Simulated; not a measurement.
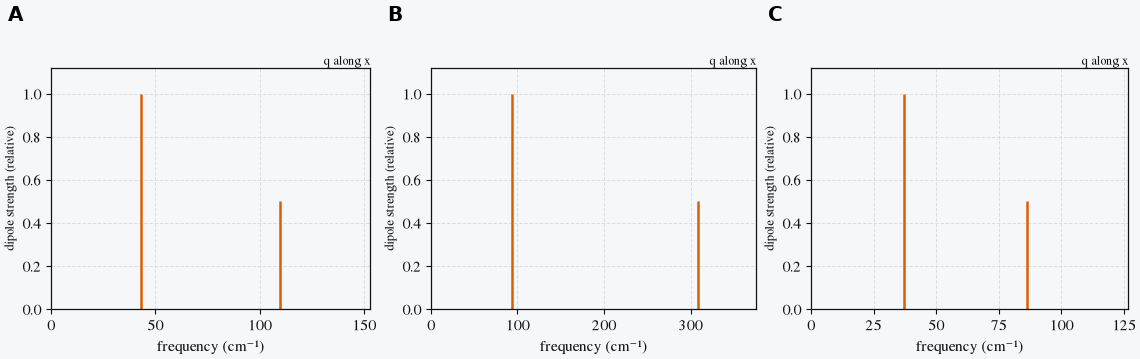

Each panel shows the polar optical modes, transverse and longitudinal, approaching the zone centre along x for one of these solids: PbF₂, Fm-3m (No. 225), 18.0 Å³/atom; TlBr, Pm-3m (No. 221), 30.9 Å³/atom; TlI, Pm-3m (No. 221), 36.1 Å³/atom.

How it was computed, with an electronic-structure code: optical phonons of an insulator on the approach to the zone centre along x, y and z with the field of polar modes, imaginary frequencies are negative; plane waves with PAW datasets. Level: PBE with D3(BJ), no spin polarisation.

Question: Match the panels to the solids.

Answer: A is TlBr (strongest line at 43.3, highest clear line at 109.8 cm⁻¹); B is PbF₂ (strongest line at 93.5, highest clear line at 308.6 cm⁻¹); C is TlI (strongest line at 37.1, highest clear line at 86.3 cm⁻¹).

For TlBr, limits of the calculation: response not fully shown to be converged on the k mesh.

For TlI, limits of the calculation: response not fully shown to be converged on the k mesh.

Cost: 3 timed runs behind this (PBE+D3(BJ) phonon) needed 77 to 89 s of wall time each, on one thread of Arm Neoverse N1 (where recorded). Launch command: `dft run input.yaml --threads 1 --pin off --max-ram 1228MiB --backend cpu --events-out ev --progress --plain --runs-dir out`. Some hosts were shared, and the program was a development build.
